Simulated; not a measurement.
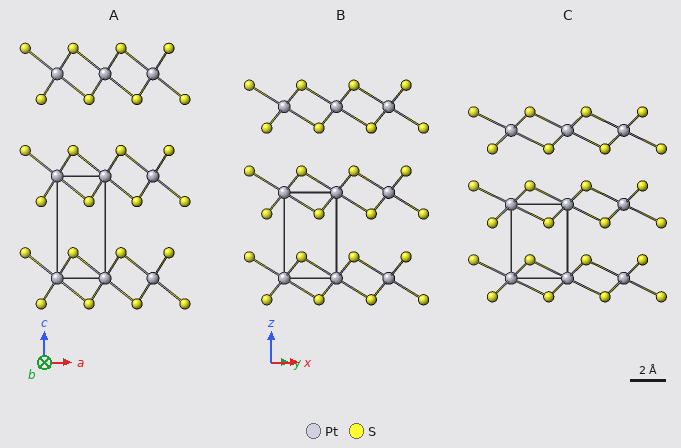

Energy scan for crystalline PtS2 (P-3m1), in which the ratio of the cell's length along z to its lengths across, counted as 1 for the reference, is changed at fixed volume (a c/a path), with the atoms kept at their fractional coordinates. x, y and z are the Cartesian axes of the input. Style: ball-and-stick. Shown: the cell of the calculation, repeated 2 × 3 × 2 with one cell outlined, along the b axis.

All numbers below come from an electronic-structure code, DFT PBE, scalar-relativistic, plane waves, PAW. Set-up: plane-wave cutoff 420 eV; k-point mesh 12 × 12 × 8; occupations gaussian; smearing width 0.05 eV; no spin polarisation. Energies (free energies at the smearing named) are counted from the cell as listed in its source, which wasn't relaxed.

Q: Order these geometries by energy, lowest first.

A: Lowest first: B (the relative ratio 1.00, 0.0 meV/atom), C (the relative ratio 0.80, 94.3 meV/atom), A (the relative ratio 1.30, 241.9 meV/atom). Over the whole scan: the lowest computed point lies at the relative ratio 0.96 (−4.0 meV/atom). At the ends of the scan the energy is 94.3 meV/atom (0.80) and 241.9 meV/atom (1.30). The unrelaxed reference is under a pressure of 2.4 GPa. The distortion keeps the space group P-3m1. At the relative ratio 1.30 the cell of the drawing goes a 3.543 → 3.246 Å, b 3.543 → 3.246 Å, c 5.039 → 6.002 Å. The band gap on the mesh, 0.55 eV in the reference, closes at 0.80, 0.85.

Limits of the set-up: layers or molecules are held without a dispersion correction, so any spacing between them is unreliable.

Timing: 9 of the runs behind this (PBE single point; inputs of 3 atoms) took 2.8 to 3.4 s of wall time each (median 3.1 s), on one thread of Intel Xeon 6975P-C (Granite Rapids). Launch command: `dft run input.yaml --threads 1 --pin off --max-ram 2560MiB --backend cpu --events-out ev --progress --plain --runs-dir out`. The hosts were shared, so the times are rough. The program was a development build.
